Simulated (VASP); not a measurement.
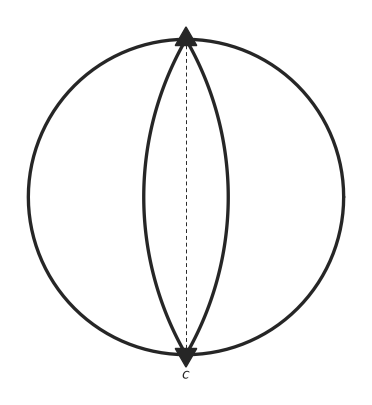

Stereographic projection: heavy lines are mirror planes (a heavy rim: a mirror in the plane of the page); lens, triangle, square and hexagon are 2-, 3-, 4- and 6-fold axes, a lens in an open square is −4, a triangle in an open hexagon −6; thin dashed diameters join the ends of axes that lie in the page; a small open circle marks inversion. The b axis points at the viewer. Computed from the symmetry operations of a computed or model structure of composition BaGaGeH.

> Identify the point group and its elements.

3m (C3v), order 6, trigonal system: one threefold axis, three mirror planes.

> Which physical properties does it allow?

It is not centrosymmetric; polar, so pyroelectricity and piezoelectricity are allowed; it is not chiral.

Timing: the PBE single point behind this (4 atoms in its input) needed 34 s of wall time on one MPI rank of AMD EPYC 9R45 (Zen 5). The command was `mpirun -np 1 vasp_std > vasp.out`. The host was shared with other jobs.
